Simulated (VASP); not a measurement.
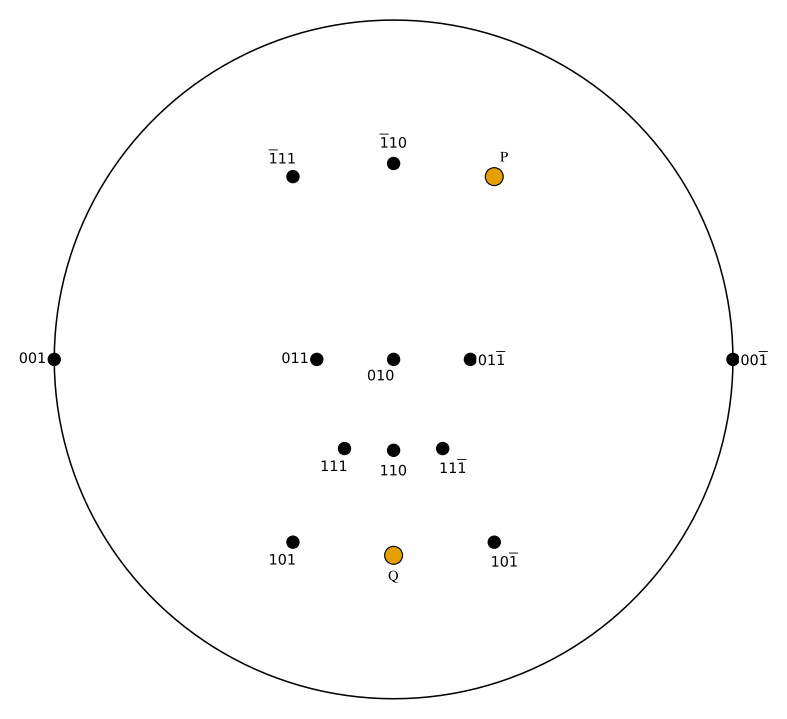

Stereographic projection of plane normals (upper hemisphere) centred on (0 1 0). Crystal: HfS2, coordinates from a relaxation with VASP, VASP Kohn-Sham DFT of a periodic cell, PBE, VASP PAW PBE potentials, gw. Geometry calculated from the standardised cell; symmetry tolerance 0.002 Å.

a = 3.651 Å, b = 3.651 Å, c = 6.630 Å, α = 90.00°, β = 90.00°, γ = 120.00°.

> Index the poles marked P, Q.

P is (−1 1 −1), in four indices (−1 1 0 −1), 63.2° from the centre; Q is (1 0 0), in four indices (1 0 −1 0), 60.0° from the centre.

> What is the angle between the normals of (−1 1 −1) and (1 0 −1), and what are their d_hkl = 1/|g|?

102.8°; d = 2.854 Å and 2.854 Å.

The PBE cell relaxation behind this (3 atoms in its input) needed 20 min of wall time on one MPI rank of Intel Xeon Platinum 8375C (Ice Lake). Launch command: `mpirun -np 1 vasp_std > vasp.out`. The host was shared, so the time is rough.
